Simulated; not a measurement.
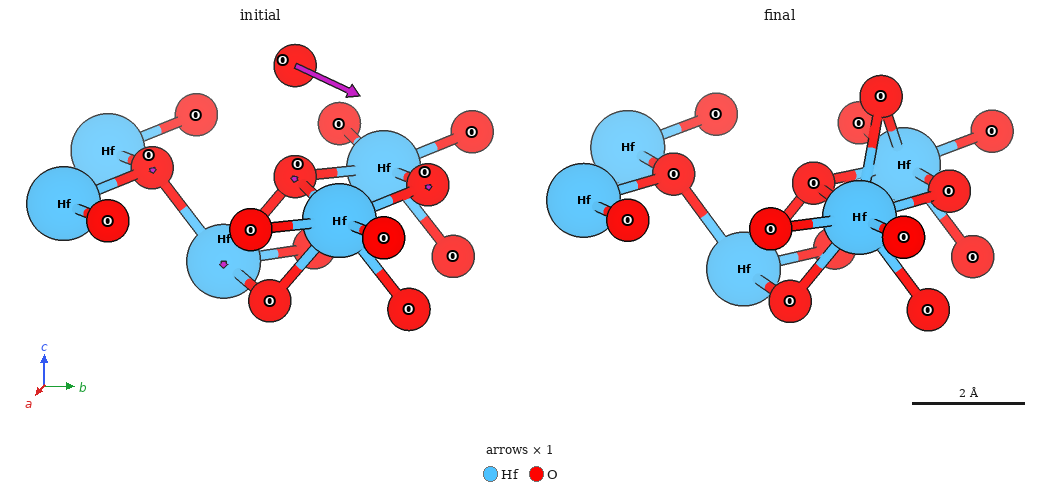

The structure of a slab of composition Hf8O17 (cut from the Fm-3m phase) before (left) and after (right) a constrained relaxation, at one scale. The purple arrows give the displacements, at their true length.

The picture is a ball-and-stick view of the atoms within 5.0 Å of the atom that moves most (axes of the 1 × 2 repeat of the cell, outlined in the plane, without the vacuum (origin shifted)), seen slightly off an axis.

Case: 1 O a cell, anchor, over a top O site. The slab is the (1 1 0) face of HfO2 with O on it. 12 atoms are held fixed.

Theory: DFT PBE+D3(BJ), scalar-relativistic, plane waves, PAW. (plane-wave cutoff 420 eV; k-point mesh 2 × 3 × 1; occupations gaussian; smearing width 0.05 eV; collinear spin; dipole correction; atoms relaxed in a fixed cell; force threshold 0.04 eV/Å; at most 100 steps)

> Summarise the run.

The energy falls by 0.802 eV per cell of the calculation in 8 accepted moves (9 points after the start). Largest force component left free by the constraints: 0.97 eV/Å at the start, 0.023 eV/Å at the end. The line search rejected the trial step at point 8 of the run, counted from 0. The largest move is that of an O atom, 1.31 Å at 68° to the normal (−c side). Largest moves by element: O 1.31 Å, Hf 0.14 Å. The lattice vectors keep their values. Some distances before and after: Hf–O 3.176 → 2.509 Å, Hf–Hf 3.412 → 3.498 Å, Hf–O 2.030 → 2.074 Å, Hf–O 2.196 → 2.204 Å. New near contacts form, among them: Hf–O (3.18 → 2.51 Å). Bond angles that change, for instance: O–Hf–O 166.9° → 172.9°, O–Hf–O 116.2° → 112.4°, Hf–O–Hf 104.9° → 108.6°. The run may lie on a higher electronic state than the lowest, so the end point isn't shown to be the ground-state structure.

Limits of the set-up: the periodic images lie only 5.1 Å apart, so the values are limited by the cell's size.

Run time: the PBE+D3(BJ) relaxation behind this (25 atoms in its input) took 9.7 min of wall time on 8 threads of Arm Neoverse V1, with a peak memory of 4.4 GiB. The command was `dft run input.yaml --threads 8 --pin off --max-ram 20480MiB --backend cpu --events-out ev --progress --plain --runs-dir out`. The host was shared with other jobs. The program was a development build.
